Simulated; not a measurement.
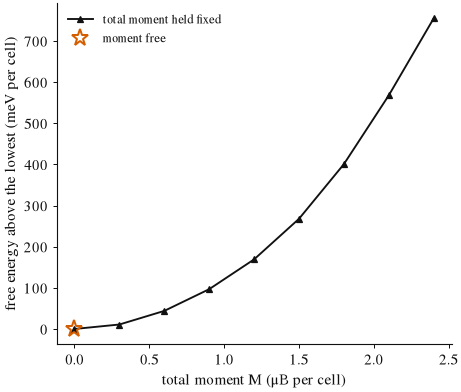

Fixed-spin-moment scan.
- system: YbSn2Pd (Cmcm, 8 atoms in the cell)
- method: unnamed code, DFT, PBE+U, PAW, plane waves, scalar-relativistic; cutoff 420 eV, 5×5×3 k-mesh, Fermi–Dirac smearing of 0.05 eV, collinear spins, U = 3.5 eV on Yb f

### Which total moment is preferred in this cell?

Among the held moments the energy is lowest at M = 0 μB. The best free run ends at M = 0.0 μB, at or below every held value. Antiparallel orders weren't tried, and these are the states found from these starts; lower ones may exist.

Cost: 11 timed runs behind this (inputs of 8 atoms) took 17 to 36 s of wall time each (median 31 s), on 2 threads (processor not recorded). The program was a development build.
